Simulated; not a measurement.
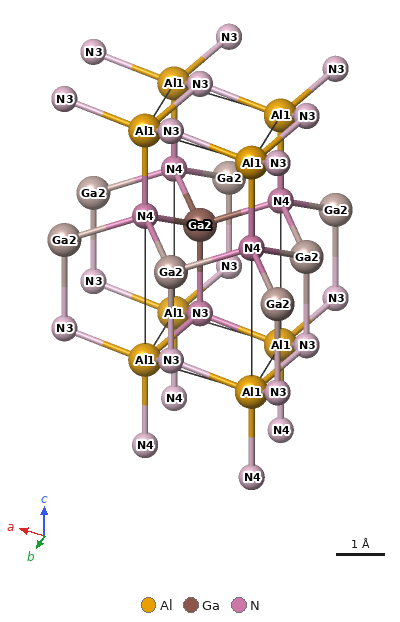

The structure as given in the input (ball-and-stick view of the cell of the calculation, seen at an oblique angle; neighbours outside the cell are drawn fainter; atoms are numbered from 1 in the order of the input). An atom can appear more than once, as a periodic image. Near neighbours in the periodic cell (some may lie outside the picture): Al has 4 N at 1.82 to 1.89 Å; Ga has 4 N at 1.85 to 1.96 Å; N has 3 Al at 1.82 Å and 1 Ga at 1.96 Å; N has 1 Al at 1.89 Å and 3 Ga at 1.85 Å.

## What a change does: single-point calculation on AlGaN$_{2}$

System: AlGaN$_{2}$ (4 atoms in the cell).
Method of run A: DFT r2SCAN, scalar-relativistic, plane waves, PAW, no spin polarisation.

The structure derives from a Materials Project entry. Text and figures count atoms from 1; the logs count them from 0 in places.

### Input file, run A
```yaml
crystal:
  lattice:
    - [2.9861958855, 0.0, 0.0]
    - [-1.4930979428, 2.5861214975, 0.0]
    - [0.0, 0.0, 5.0930501086]
  atoms:
    - { symbol: Al, position: [0.0, 0.0, 0.9993125557] }
    - { symbol: Ga, position: [0.6666666667, 0.3333333333, 0.4973012059] }
    - { symbol: "N", position: [0.6666666667, 0.3333333333, 0.1122040996] }
    - { symbol: "N", position: [0.0, 0.0, 0.6275821488] }
basis:
  ecutwfc: 500
kpoints:
  mp_grid: { grid: [12, 12, 6] }
hamiltonian:
  xc: r2scan
scf:
  occupations: { method: gaussian, width: 0.05 }
output:
  forces: true
  stress: true
  eigenvalues: true
```

Command:
```bash
dft run input.yaml --threads 2 --pin off --max-ram 5120MiB --backend cpu --events-out ev --progress --plain --runs-dir out
```

Hardware: 2 threads of Arm Neoverse V2, 24 GiB of memory available, shared host.

### Output, shortened to warnings, some set-up lines, iterations and results (run A)
```
Basis set: ecut = 500 eV, 1015 PW (Γ), exchange–correlation on 96×96×160 points (64 copies of the dense FFT grid, shifted against one another)
Symmetry: 6 space group operations
k-points: 100 of 864 (time reversal used)
Initial density: superposition of atomic densities (neutral atoms: chi_scale 0, normalization atom), corrected by the library's trained network
[...]
SCF iter   1: F=—  HF=-5104.283242 eV  |F-HF|=—  |Δ(HF+E_count)|=         —  Δρ=1.02e-2  dr2=2.66e-2  dr2_τ=3.35e-1  ethr=1.77e-3  ⟨swp⟩=5.6  Hψ=8895  notcnv=0
SCF iter   2: F=—  HF=-5104.403948 eV  |F-HF|=—  |Δ(HF+E_count)|=   1.21e-1  Δρ=4.79e-3  dr2=6.09e-3  dr2_τ=2.75e-4  ethr=1.02e-4  ⟨swp⟩=2.5  Hψ=4271  notcnv=0
SCF iter   3: F=—  HF=-5104.403298 eV  |F-HF|=—  |Δ(HF+E_count)|=   6.50e-4  Δρ=3.01e-3  dr2=1.36e-3  dr2_τ=1.14e-4  ethr=2.34e-5  ⟨swp⟩=2.0  Hψ=3222  notcnv=0
SCF iter   4: F=—  HF=-5104.403265 eV  |F-HF|=—  |Δ(HF+E_count)|=   3.29e-5  Δρ=8.46e-4  dr2=1.94e-4  dr2_τ=3.67e-5  ethr=5.22e-6  ⟨swp⟩=2.2  Hψ=2400  notcnv=0
SCF iter   5: F=—  HF=-5104.403243 eV  |F-HF|=—  |Δ(HF+E_count)|=   2.21e-5  Δρ=1.08e-4  dr2=4.32e-6  dr2_τ=5.28e-7  ethr=7.44e-7  ⟨swp⟩=2.1  Hψ=2931  notcnv=0
SCF iter   6: F=—  HF=-5104.403242 eV  |F-HF|=—  |Δ(HF+E_count)|=   5.37e-7  Δρ=4.27e-5  dr2=3.11e-7  dr2_τ=3.85e-8  ethr=1.66e-8  ⟨swp⟩=2.1  Hψ=2753  notcnv=0
SCF iter   7: F=—  HF=-5104.403242 eV  |F-HF|=—  |Δ(HF+E_count)|=   1.70e-7  Δρ=2.48e-5  dr2=2.77e-7  dr2_τ=2.51e-8  ethr=3.85e-10  ⟨swp⟩=6.0  Hψ=8240  notcnv=0
SCF iter   8: F=-5104.403242 eV  HF=-5104.403242 eV  |F-HF|=3.52e-9  |Δ(HF+E_count)|=   5.36e-8  Δρ=4.14e-6  dr2=6.06e-9  dr2_τ=3.10e-10  ethr=3.85e-10  ⟨swp⟩=2.9  Hψ=6677  …
SCF 1 converged in 8 iterations: F = -5104.403242 eV  dr2 = 6.06e-9
SCF converged after 8 iterations
Free energy (F): -5104.403242 eV
Harris-Foulkes:  -5104.403242 eV  (|F-HF|=3.52e-9)
Internal energy: -5104.403242 eV  (E = F + TS)
E sigma→0 (E₀):  -5104.403242 eV
Fermi energy:    11.839707 eV
--- Per-component energies (eV) ---
  E_band       = 20.100376
  E_kinetic    = 417.458495
  E_local      = -2513.490077  (includes V_loc(G=0)·N_el)
  E_nonlocal   = 532.305599
  E_hartree    = 1156.038329
  E_xc         = -223.942294
  E_vxc        = -267.287784  (∫ρ·V_xc dr)
  E_paw        = -2740.022819  (= ΣΔE_a)
  E_vpaw       = -475.335182  (= ΣTr[D̂ρ^β])
  E_aug_tail   = -0.000007  (compensation charges beyond the density's cutoff)
  E_vtau       = 14.374137  (kinetic-family band-sum trace: ∫τ·v_τ [+ j·A + Jᵃ·Aᵃ] dr)
  E_ewald      = -1731.978162
  E_core_change = -0.772307  (= ΣΔE_core)
  E_smearing   = -0.000000  (= −TS)
  E_closure    = -0.000000  (closes the sum)
  Σ components = -5104.403242   (vs F -5104.403242, Δ=0.00e0)
--- Forces (eV/Å), atoms counted from 1 ---
  atom   1  Al     0.00000000     0.00000000    -0.67461731
  atom   2  Ga     0.00000000    -0.00000000    -0.90215516
  atom   3  N     -0.00000000     0.00000000     0.66385762
  atom   4  N     -0.00000000     0.00000000     0.91305373
  max |Σ_I F_I| component: 1.39e-4 eV/Å
--- Stress (GPa, compression-positive) ---
       36.447583      -0.000000      -0.000000
       -0.000000      36.447583       0.000000
       -0.000000       0.000000       8.132932
  P = ⅓ Tr σ = 27.0094 GPa (270.094 kbar)
```

Run B used a changed input.

### The two runs side by side

| quantity | run A | run B |
| --- | --- | --- |
| outcome | converged | converged |
| free energy per atom (eV) | −1276.1008 | −1276.0272 |
| gap on the mesh (eV) | 3.91 | 4.59 |
| pressure (GPa) | 27.01 | 42.95 |
| volume per atom (Å³) | 9.83 | 9.34 |
| largest force (eV/Å) | 0.913 | 0.147 |
| SCF iterations | 8 | 8 |
| irreducible k-points | 100 | 100 |
| plane waves at Γ | 1015 | 965 |
| wall time (shared host) | 7.9 s | 7.3 s |

Which change of the input explains these differences?

The change (lines with − go, lines with + come):
```diff
-    - [0.0, 0.0, 5.0930501086]
+    - [0.0, 0.0, 4.8383976032]
```

With the same functional and potentials, run B lies 73.6 meV per atom higher. The gap on the mesh goes from 3.91 to 4.59 eV. The pressure goes from 27.01 to 42.95 GPa. The largest force goes from 0.913 to 0.147 eV/Å. The volume per atom goes from 9.83 to 9.34 Å³. The number of SCF iterations is the same. The plane waves at Γ go from 1015 to 965.

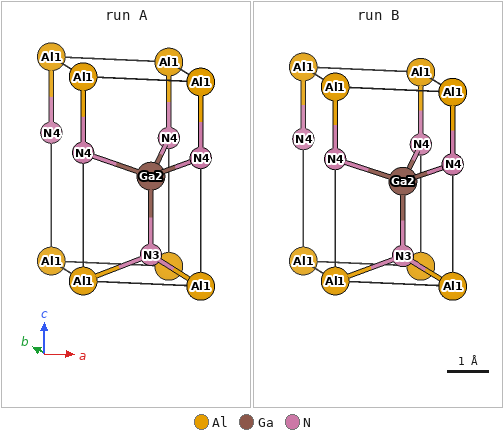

The two input geometries at one scale (ball-and-stick view of the cell of the calculation, seen slightly off an axis). No atom moves by more than 0.005 Å relative to the cell. The drawn cell changes as follows: a = b stay at 2.986 Å, c 5.093 → 4.838 Å (−5.0 %); the volume changes by −5.0 %. Among the contacts that change: Ga2–N3 1.961 → 1.863 Å, Al1–N4 1.893 → 1.799 Å, Ga2–N4 1.847 → 1.836 Å, Al1–N3 1.817 → 1.809 Å.

### Output, shortened to warnings, some set-up lines, iterations and results (run B)
```
Basis set: ecut = 500 eV, 965 PW (Γ), exchange–correlation on 96×96×144 points (64 copies of the dense FFT grid, shifted against one another)
Symmetry: 6 space group operations
k-points: 100 of 864 (time reversal used)
Initial density: superposition of atomic densities (neutral atoms: chi_scale 0, normalization atom), corrected by the library's trained network
[...]
SCF iter   1: F=—  HF=-5103.977039 eV  |F-HF|=—  |Δ(HF+E_count)|=         —  Δρ=1.03e-2  dr2=2.58e-2  dr2_τ=3.84e-1  ethr=1.77e-3  ⟨swp⟩=5.7  Hψ=9142  notcnv=0
SCF iter   2: F=—  HF=-5104.109535 eV  |F-HF|=—  |Δ(HF+E_count)|=   1.32e-1  Δρ=4.86e-3  dr2=6.01e-3  dr2_τ=2.59e-4  ethr=9.93e-5  ⟨swp⟩=2.9  Hψ=4394  notcnv=0
SCF iter   3: F=—  HF=-5104.108766 eV  |F-HF|=—  |Δ(HF+E_count)|=   7.69e-4  Δρ=3.05e-3  dr2=1.26e-3  dr2_τ=1.07e-4  ethr=2.31e-5  ⟨swp⟩=2.0  Hψ=3231  notcnv=0
SCF iter   4: F=—  HF=-5104.108756 eV  |F-HF|=—  |Δ(HF+E_count)|=   1.03e-5  Δρ=9.47e-4  dr2=2.11e-4  dr2_τ=3.28e-5  ethr=4.83e-6  ⟨swp⟩=2.1  Hψ=2299  notcnv=0
SCF iter   5: F=—  HF=-5104.108729 eV  |F-HF|=—  |Δ(HF+E_count)|=   2.68e-5  Δρ=1.05e-4  dr2=3.44e-6  dr2_τ=4.64e-7  ethr=8.12e-7  ⟨swp⟩=2.7  Hψ=2968  notcnv=0
SCF iter   6: F=—  HF=-5104.108728 eV  |F-HF|=—  |Δ(HF+E_count)|=   1.05e-6  Δρ=3.84e-5  dr2=1.96e-7  dr2_τ=1.16e-8  ethr=1.32e-8  ⟨swp⟩=2.0  Hψ=2378  notcnv=0
SCF iter   7: F=—  HF=-5104.108728 eV  |F-HF|=—  |Δ(HF+E_count)|=   1.83e-7  Δρ=2.19e-5  dr2=2.01e-7  dr2_τ=1.72e-8  ethr=3.85e-10  ⟨swp⟩=6.0  Hψ=8260  notcnv=0
SCF iter   8: F=-5104.108728 eV  HF=-5104.108728 eV  |F-HF|=5.41e-9  |Δ(HF+E_count)|=   4.75e-8  Δρ=5.10e-6  dr2=9.26e-9  dr2_τ=3.92e-10  ethr=3.85e-10  ⟨swp⟩=3.0  Hψ=6508  …
SCF 1 converged in 8 iterations: F = -5104.108728 eV  dr2 = 9.26e-9
SCF converged after 8 iterations
Free energy (F): -5104.108728 eV
Harris-Foulkes:  -5104.108728 eV  (|F-HF|=5.41e-9)
Internal energy: -5104.108728 eV  (E = F + TS)
E sigma→0 (E₀):  -5104.108728 eV
Fermi energy:    12.828811 eV
--- Per-component energies (eV) ---
  E_band       = 37.211236
  E_kinetic    = 422.471231
  E_local      = -2444.202100  (includes V_loc(G=0)·N_el)
  E_nonlocal   = 533.222574
  E_hartree    = 1128.066044
  E_xc         = -225.576094
  E_vxc        = -269.508424  (∫ρ·V_xc dr)
  E_paw        = -2740.307028  (= ΣΔE_a)
  E_vpaw       = -475.344276  (= ΣTr[D̂ρ^β])
  E_aug_tail   = 0.000001  (compensation charges beyond the density's cutoff)
  E_vtau       = 14.442114  (kinetic-family band-sum trace: ∫τ·v_τ [+ j·A + Jᵃ·Aᵃ] dr)
  E_ewald      = -1777.011050
  E_core_change = -0.772307  (= ΣΔE_core)
  E_smearing   = -0.000000  (= −TS)
  E_closure    = -0.000000  (closes the sum)
  Σ components = -5104.108728   (vs F -5104.108728, Δ=0.00e0)
--- Forces (eV/Å), atoms counted from 1 ---
  atom   1  Al    -0.00000000     0.00000000     0.13853018
  atom   2  Ga    -0.00000000    -0.00000000    -0.14675742
  atom   3  N      0.00000000     0.00000000    -0.09624515
  atom   4  N      0.00000000    -0.00000000     0.10446191
  max |Σ_I F_I| component: 1.05e-5 eV/Å
--- Stress (GPa, compression-positive) ---
       43.376496      -0.000000      -0.000000
       -0.000000      43.376496      -0.000000
       -0.000000      -0.000000      42.085370
  P = ⅓ Tr σ = 42.9461 GPa (429.461 kbar)
```

For run B: The cell is under a pressure of 43 GPa at this level, so it is not at its equilibrium volume.
